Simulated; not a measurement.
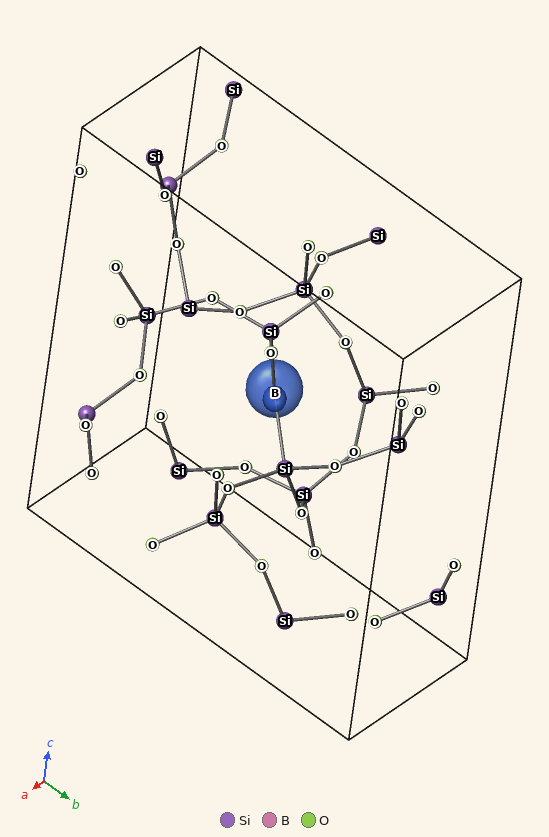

Figure 1: B on an oxygen site in SiO2 (48-site supercell, relaxed). Spin density (up less down): blue surfaces at +0.15, none at −0.15 e/Å³, in the supercell (defect at the centre) seen slightly off an axis.

Host space group P4_32_12; k mesh 2×2×2, Gaussian smearing of 0.05 eV; spin-polarised. The B atom has relaxed 0.5 Å away from where it was put; distances are from its end position. The defect started at one place with small seeded moments; other sites and spin states weren't tried.

The calculation used an electronic-structure code, DFT PBE, scalar-relativistic, plane waves, PAW.

In a PAW calculation such maps are meaningful between the atoms, not at the nuclei.

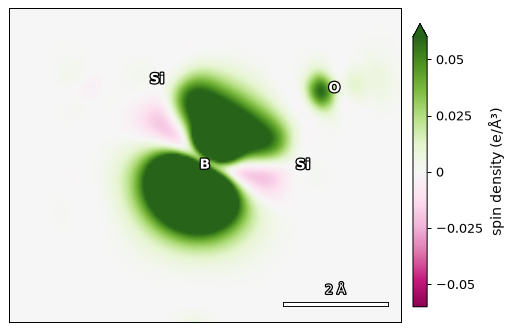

Second picture: a map on a plane through the defect site (centre) and two of its neighbours; periodic copies of the defect may show near the edges.

Q: How large is the moment, and where does it sit?

A: The supercell carries 1.0 μB.
The unpaired spin is localised: over 95 % of it stands above the even share that like atoms far from the site hold, and about 85 % lies on the three atoms within 2.3 Å of the site, out of 48. The largest shares are on the B atom at the site (80 %).
Shares are sums over atomic cells sized by the Bader volumes, so neighbours' cells catch the tails of the central atom's orbitals, and their own moments can be near zero or opposite.

Run times: 3.7 min (neutral defect) and 8.6 s (perfect supercell), on 4 threads of Arm Neoverse V1, with other jobs on the host.
